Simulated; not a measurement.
System: VO₂ (space group C2/m).

Computed with an electronic-structure code: plane-wave DFT, collinear spins; energies at scaled volumes of the given cell, shape and fractions fixed, counted from the fit's minimum, third-order Birch-Murnaghan fit. All runs: collinear spin.

k mesh 10×10×6; occupations Fermi–Dirac; smearing width 0.05 eV.

Settings that differ: PBE: density cutoff 4650 eV, wave cutoff 930 eV, potentials unnamed-code-PAW-earlier-set; PBE + D4: density cutoff 1680 eV, wave cutoff 420 eV, potentials built-in PAW.

Predict the pressure against volume, with one curve for each functional. The cases: PBE; PBE + D4.

The fitted equilibrium volumes, smallest first, are PBE + D4 11.657, PBE 11.827 Å³/atom. The fitted bulk moduli, smallest first, are PBE 190.3, PBE + D4 195.8 GPa. For PBE, the pressure falls from 3.91 GPa at volume 11.60 Å³/atom to −15.33 GPa at 13.08 Å³/atom, and changes sign near 11.83 Å³/atom. For PBE + D4, the pressure falls from 1.04 GPa at volume 11.60 Å³/atom to −17.49 GPa at 13.08 Å³/atom, and changes sign near 11.66 Å³/atom.

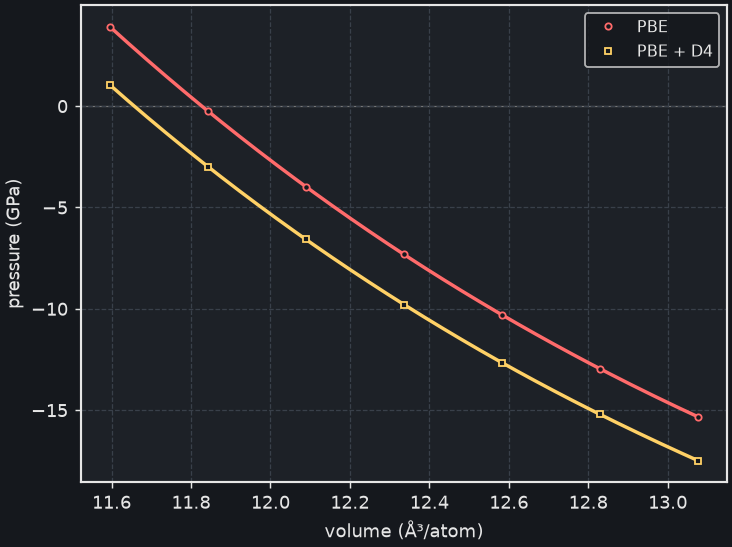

Keep in mind: the atomic fractions, and in a volume scan the shape, are frozen while scaling, which makes layered, chain and framework solids too stiff.

Wall time of the runs with 3 atoms in the input: PBE+D4 single point (7 runs), 7 to 9.7 s each; PBE single point (7 runs), 20 to 29 s each; PBE+D4 equation of state, 60 s; PBE equation of state, 2.8 min. They ran on 2 threads of Arm Neoverse V2. Each time covers all that its run computed. The hosts were shared, so the times are rough. The program was a development build.
